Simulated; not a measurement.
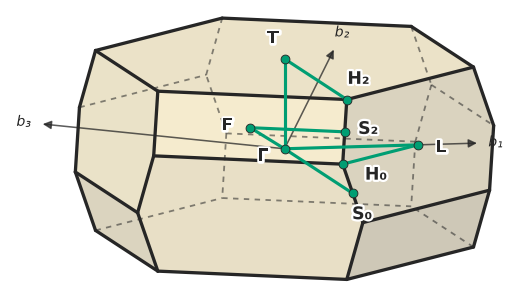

Crystal: InAgS2, the geometry relaxed with the program, DFT, PBEsol, plane waves, PAW. The first Brillouin zone and its special points. All values are computed from the atomic coordinates in the standard setting (tolerance 0.002 Å).

Space group R-3m, No. 166, hexagonal axes; a = 3.760 Å, b = 3.760 Å, c = 18.783 Å, α = 90.00°, β = 90.00°, γ = 120.00°.

Labels and path follow the convention of Hinuma et al. (2017), as computed by seekpath; the arrows show the directions of the reciprocal primitive vectors b₁, b₂, b₃, in which coordinates are given; lengths include the factor 2π.

List the special points with their coordinates and distances from Γ.

Answer.
| point | k₁ | k₂ | k₃ | length of k (1/Å) |
| --- | --- | --- | --- | --- |
| Γ | 0 | 0 | 0 | 0.000 |
| T | 1/2 | 1/2 | 1/2 | 0.502 |
| L | 1/2 | 0 | 0 | 0.979 |
| F | 1/2 | 0 | 1/2 | 1.021 |
| S₀ | 0.343 | −0.343 | 0 | 1.148 |
| S₂ | 0.657 | 0 | 0.343 | 1.148 |
| H₀ | 1/2 | −0.187 | 0.187 | 1.161 |
| H₂ | 0.813 | 0.187 | 1/2 | 1.161 |

What is the zone's volume?

Answer. (2π)³ over the primitive cell's volume of 76.65 Å³: 3.24 Å⁻³.

Run time: the PBEsol relaxation behind this (4 atoms in its input) took 23 s of wall time on 2 threads (processor not recorded). Launch command: `dft run input.yaml --threads 2 --pin off --max-ram 2211MiB --backend cpu --events-out ev --progress --plain --runs-dir out`. The program was a development build.
